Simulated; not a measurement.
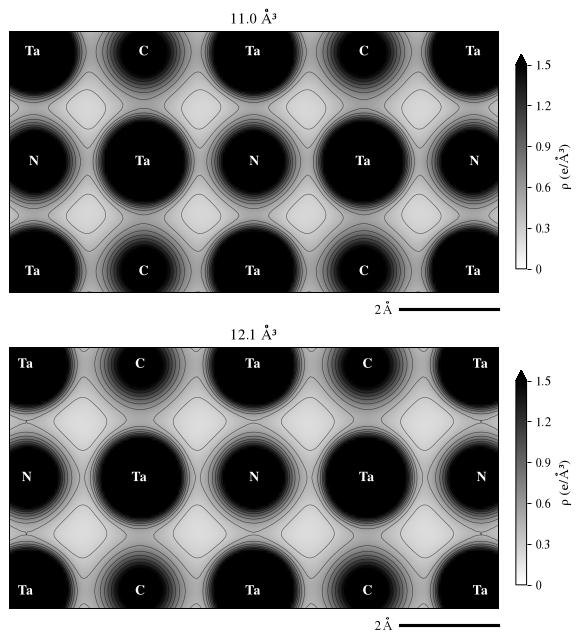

Ta2CN. The valence pseudo-density of cells scaled evenly to different volumes (given per atom above each panel), on the (110) plane of each (indices in the axes of the cell below), at one length scale and on one colour scale.

A structure from a database of computed crystals, not necessarily the ambient phase; computed without spin polarisation.

Method: DFT PBE, scalar-relativistic, plane waves, PAW.

The largest cell:

```
CELL_PARAMETERS angstrom
3.24259 0.00000 0.00000
0.00000 3.24259 0.00000
0.00000 0.00000 4.59759
ATOMIC_POSITIONS crystal
Ta 0.00000 0.00000 0.00000
Ta 0.50000 0.50000 0.50000
C 0.00000 0.00000 0.50000
N 0.50000 0.50000 0.00000
```

| volume (Å³/atom) | Ta–C contact in the plane (Å) | ρ at its midpoint (e/Å³) | pressure (GPa) | 
| --- | --- | --- | --- |
| 10.99 | 2.221 | 0.572 | 0.0 | 
| 11.32 | 2.243 | ? | ? | 
| 12.09 | 2.293 | 0.501 | −25.4 | 

> Estimate the missing row, and compare with the calculation.

Over the known rows ln ρ falls by 1.84 per Å of Ta–C distance (the line through the two), which gives 0.549 e/Å³ at 2.243 Å; the calculation gives 0.549 e/Å³. For the pressure, a straight line in volume between the neighbouring rows gives −7.6 GPa; the calculation gives −9.1, lower because pressure rises ever faster on compression.

Wall time of the runs with 4 atoms in the input: PBE fixed-volume relaxation (2 runs), 24 to 25 s each; PBE cell relaxation, 45 s. They ran on one thread of Intel Xeon Platinum 8259CL (Skylake/Cascade Lake). Launch command: `dft run input.yaml --threads 1 --pin off --max-ram 2560MiB --backend cpu --events-out ev --progress --plain --runs-dir out`. This isn't a like-for-like benchmark. The hosts were shared, and the program was a development build.
